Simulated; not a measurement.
**W$_{2}$C: single-point calculation**

System: W$_{2}$C (P-3m1, 3 atoms in the cell).
Method: DFT, PBE, norm-conserving pseudopotentials, the program's default files, scalar-relativistic.

The structure derives from a Materials Project entry. Its volume is 0.45 times that of the source entry. It belongs to a series of runs on one base structure; here: volume scaled by 0.45, norm-conserving files.

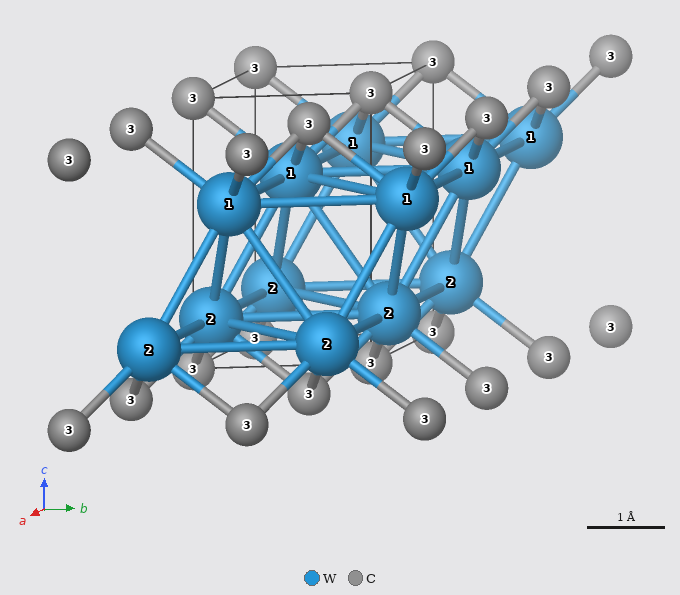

**Figure 1.** The structure as given in the input (ball-and-stick view of the cell of the calculation, repeated 3 × 2 × 1, seen slightly off an axis; atoms are numbered from 1 in the order of the input). Near neighbours in the crystal (not all of them lie inside the picture): W has 3 C at 1.63 Å and 12 W at 2.23 to 2.35 Å; C has 6 W at 1.63 Å.

**Input file**
```yaml
crystal:
  lattice:
    - [2.3526049333, 0.0, 0.0]
    - [-1.1763024667, 2.0374156373, 0.0]
    - [0.0, 0.0, 3.5851235052]
  atoms:
    - { symbol: W, position: [0.3333333333, 0.6666666667, 0.746331] }
    - { symbol: W, position: [0.6666666667, 0.3333333333, 0.253669] }
    - { symbol: C, position: [0.0, 0.0, 0.0] }
kpoints:
  mp_grid: { grid: [14, 14, 8] }
scf:
  occupations: { method: fermi_dirac, width: 0.05 }
hamiltonian:
  xc: pbe
  pseudopotentials: { kind: nc }
output:
  forces: true
  stress: true
  eigenvalues: true
  efg: { contact_densities: true }
  populations: true
```

Hardware: 1 thread of Arm Neoverse V2, 24 GiB of memory available, shared host.

Run as:
```bash
dft run input.yaml --threads 1 --pin off --max-ram 3072MiB --backend cpu --events-out ev --progress --plain --runs-dir out
```

**What the program printed**
```
Error: output.efg without hamiltonian.pseudopotentials.kind: paw|paw_fr|all_electron or hamiltonian.pseudopotentials.kind: all_electron — the all-electron EFG reconstruction needs the PAW one-centre densities; drop the efg request, or set kind: paw (paw_fr under spin-orbit coupling) (under a functional that reads the kinetic-energy density, kind: paw is refused in some combinations and carries risks of its own in the rest: see hamiltonian.xc for the refusals and hamiltonian.pseudopotentials.kind for the risks, both in the input reference; kind: paw is refused beside gw.static_remainder)
```

**What the run reported**

| quantity | value |
| --- | --- |
| outcome | refused by the program |
| space group (tolerance 0.01 Å) | P-3m1 (164) |

**What went wrong**

The program refused the input: “output.efg without hamiltonian.pseudopotentials.kind: paw|paw_fr|all_electron or hamiltonian.pseudopotentials.kind: all_electron — the all-electron EFG reconstruction needs the PAW one-centre densities …”

Time and hardware: the run behind this (3 atoms in its input) lasted 0.02 s of wall time on one thread of Arm Neoverse V2. The machine was shared, so the time is rough. The program was a development build.
